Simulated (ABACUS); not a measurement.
## Energy of BN along an even scaling of the cell

System: BN (P6₃/mmc, 4 atoms in the cell).
Method: Kohn-Sham DFT of a periodic cell, PBE, PseudoDojo NC SR 0.4.1 PBE standard, no spin polarisation (ABACUS 3.10.1).

The 7 runs differ only in the geometry, by an even scaling of the cell at fixed fractional positions. The structure derives from an entry of the Crystallography Open Database.

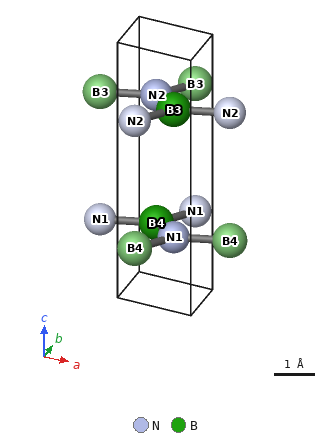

Figure 1. The structure of run 4 (ball-and-stick view of the cell of the calculation, seen slightly off an axis; neighbours outside the cell are drawn fainter; atoms are numbered from 1 in the order of the input).

## The input of run 4
```
INPUT_PARAMETERS
suffix              BN
calculation         scf
basis_type          pw
pseudo_dir          ./
symmetry            1
dft_functional      pbe
ecutwfc             84
pseudo_rcut         10
nspin               1
nbands              12
ks_solver           dav
smearing_method     fd
smearing_sigma      0.00367493
scf_thr             1e-08
scf_nmax            100
mixing_type         broyden
mixing_beta         0.7
cal_force           1
cal_stress          1
kpar                4
```

## File STRU of run 4
```
ATOMIC_SPECIES
N 14.0070 N.upf
B 10.8100 B.upf

LATTICE_CONSTANT
1.8897261246

LATTICE_VECTORS
2.4982400000 0.0000000000 0.0000000000
-1.2491200000 2.1635393048 0.0000000000
0.0000000000 0.0000000000 6.6357000000

ATOMIC_POSITIONS
Direct

N
0.0
2
0.6666666667 0.3333333333 0.2500000000 1 1 1
0.3333333333 0.6666666667 0.7500000000 1 1 1

B
0.0
2
0.6666666667 0.3333333333 0.7500000000 1 1 1
0.3333333333 0.6666666667 0.2500000000 1 1 1
```

## File KPT of run 4
```
K_POINTS
0
Gamma
12 12 4 0 0 0
```

Command:
```bash
OMP_NUM_THREADS=1 mpirun -np 4 abacus > log
```

Lattice vectors (Å) and fractional positions of run 4:
```
   2.498240    0.000000    0.000000
  -1.249120    2.163539    0.000000
   0.000000    0.000000    6.635700
N   0.666667  0.333333  0.250000
N   0.333333  0.666667  0.750000
B   0.666667  0.333333  0.750000
B   0.333333  0.666667  0.250000
```

Run 5 differs from it as follows:
```diff
-2.4982400000 0.0000000000 0.0000000000
--1.2491200000 2.1635393048 0.0000000000
-0.0000000000 0.0000000000 6.6357000000
+2.5147851179 0.0000000000 0.0000000000
+-1.2573925590 2.1778677972 0.0000000000
+0.0000000000 0.0000000000 6.6796463138
```

## Results, with one run withheld

```csv
run,volume per atom (Å³),"free energy per atom, from the lowest run given (meV)",pressure (GPa),gap on the mesh (eV)
1,8.429,43.81,22.15,4.39
2,8.608,22.62,15.81,4.37
3,8.787,8.21,10.01,4.34
4,8.967,0.00,4.72,4.32
5,9.146,?,?,?
6,9.325,0.08,−4.53,4.27
7,9.505,7.43,−8.56,4.25
```

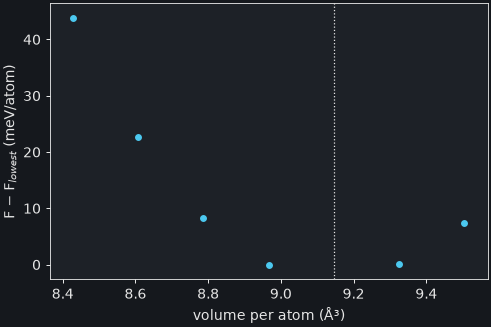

Figure 2. Free energy per atom of the runs given; the dotted line marks run 5.

What should run 5 give?

A cubic polynomial in V^(−2/3) (the Birch–Murnaghan form), fitted to the 6 runs given, misses them by at most 0.01 meV per atom. With x = V^(−2/3) − 0.23244 Å⁻², it reads F = 1.4403 + 2137.1 x + 2.8678e+05 x² − 1.6291e+05 x³ (meV per atom). At run 5 it gives −2.53 meV per atom, and the run itself gives −2.55. The slope of the fit gives a pressure −dF/dV of −0.11 GPa there, and the run prints −0.11 GPa. The fit has its minimum at 9.142 Å³ per atom, where V d²F/dV² gives 235 GPa. Cell shape and fractional positions are held, so this is the stiffness under even scaling; the relaxed bulk modulus wasn't computed and can be far lower in a crystal of layers, chains or molecules like this one. The gap on the mesh goes, without turning, from 4.39 eV in run 1 to 4.25 eV in run 7; run 5 has 4.30 eV. These are gaps of this functional on this mesh, which can miss the band edges; they aren't the measured gap.

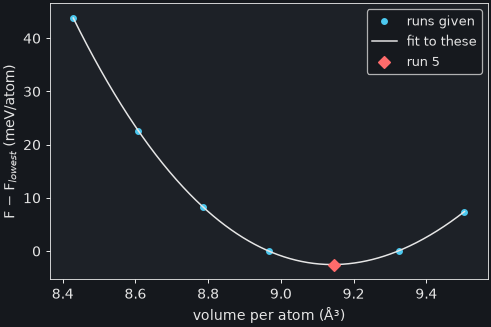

Figure 3. The fit and the withheld run.

## Some lines of the output (run 5)
```
[...]
                             Volume (A^3) = 36.5835
 E_Fermi        0.3702535232         5.0375576204
 E_Fermi        0.5015457239         6.8238796525
 E_Fermi        0.4767819061         6.4869506257
 E_Fermi        0.4827060130         6.5675522354
 E_Fermi        0.4830278500         6.5719310520
 E_Fermi        0.4839397301         6.5843378178
 E_Fermi        0.4838743125         6.5834477660
 E_KS(sigma->0) -53.6306820493       -729.6828634963
 E_Fermi        0.4839359448         6.5842863165
 final etot is -729.6828635 eV
 EFERMI = 6.5842863165 eV
 TOTAL-PRESSURE: -1.089155 KBAR
 !FINAL_ETOT_IS -729.6828634962552087 eV
```

Run times: 7 timed runs behind this (PBE equation of state; inputs of 4 atoms) took 7.8 to 11 s of wall time each (median 8.4 s), on 4 MPI ranks of Intel Xeon Platinum 8488C (Sapphire Rapids). The hosts were shared with other jobs, which can slow a run.
